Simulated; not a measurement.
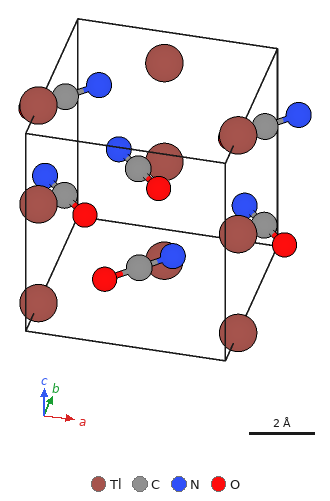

Starting frame of a dynamics run of a 16-atom cell of TlCNO (set up in Ima2). Style: ball-and-stick. Shown: the simulation cell, from a free direction.

Computed with an electronic-structure code, DFT PBE+D3(BJ), scalar-relativistic, plane waves, PAW.

Input
```yaml
crystal:
  lattice:
    - [0.0, 6.4165998995, 0.0]
    - [0.0, 0.0, 6.4267335199]
    - [7.5001029607, 0.0, 0.0]
  atoms:
    - { symbol: Tl, position: [0.0, 0.243867, 0.0] }
    - { symbol: Tl, position: [0.5, 0.743867, 0.5] }
    - { symbol: Tl, position: [0.0, 0.243867, 0.5] }
    - { symbol: Tl, position: [0.5, 0.743867, 1.0] }
    - { symbol: C, position: [0.49754, 0.252305, 0.75] }
    - { symbol: C, position: [0.99754, 0.752305, 0.25] }
    - { symbol: C, position: [0.50246, 0.252305, 0.25] }
    - { symbol: C, position: [0.00246, 0.752305, 0.75] }
    - { symbol: "N", position: [0.364705, 0.38779, 0.75] }
    - { symbol: "N", position: [0.864705, 0.88779, 0.25] }
    - { symbol: "N", position: [0.135295, 0.88779, 0.75] }
    - { symbol: "N", position: [0.635295, 0.38779, 0.25] }
    - { symbol: O, position: [0.135202, 0.616038, 0.25] }
    - { symbol: O, position: [0.635202, 0.116038, 0.75] }
    - { symbol: O, position: [0.364798, 0.116038, 0.25] }
    - { symbol: O, position: [0.864798, 0.616038, 0.75] }
basis:
  ecutwfc: 420
kpoints:
  mp_grid: { grid: [2, 2, 2], shift: [0.5, 0.5, 0.5] }
hamiltonian:
  xc: pbe
  dispersion: d3bj
scf:
  occupations: { method: fermi_dirac, width: 0.1034 }
  lower_state_search: "off"
  convergence: { dr2_threshold: 1.0e-07 }
output:
  forces: true
  stress: true
md:
  timestep: 2.0
  n_steps: 102
  ensemble: nve
  temperature: 1200.0
  initial_velocities: maxwell_boltzmann
  seed: 46389
```

Run as
```bash
dft run input.yaml --threads 4 --pin off --max-ram 5120MiB --backend cpu --events-out ev --progress --plain --runs-dir out
```

Predict how the run goes.

Answer. Over the second half the temperature averages 560 K (spread ±116 K). The potential energy in the second half lies on average 78.5 meV per atom above the first frame. The mean pressure there is 1.2 GPa. In the second half of the run the atoms are, in the root-mean-square, this far from where they began (common drift taken out): N 0.65 Å, O 0.54 Å, C 0.24 Å, Tl 0.22 Å. The heavy atoms stay within a fraction of a molecule's size of their starting places; so short a run doesn't tell a liquid from a solid.

Along the run (each row but the first and the last is the mean over the interval that it begins):

| time (fs) | potential energy (meV/atom) | T (K) | p (GPa) |
| --- | --- | --- | --- |
| 0.0 | 0.0 | 1200 | -0.6 |
| 20.0 | 58.9 | 721 | 1.1 |
| 40.0 | 94.6 | 426 | 2.4 |
| 60.0 | 104.8 | 340 | 2.4 |
| 80.0 | 90.0 | 464 | 0.6 |
| 100.0 | 82.2 | 529 | 0.7 |
| 120.0 | 71.5 | 617 | 1.0 |
| 140.0 | 65.6 | 666 | 1.3 |
| 160.0 | 78.3 | 561 | 1.9 |
| 180.0 | 96.3 | 414 | 1.4 |
| 200.0 | 76.9 | 568 | 0.9 |

The paths of the atoms:

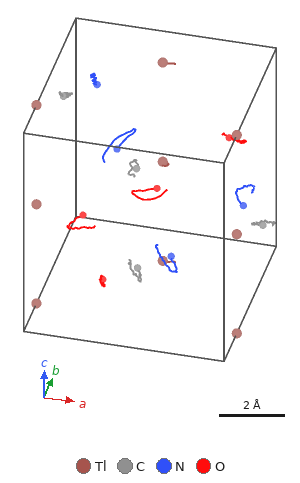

The run took about 6 core-minutes on a shared host.
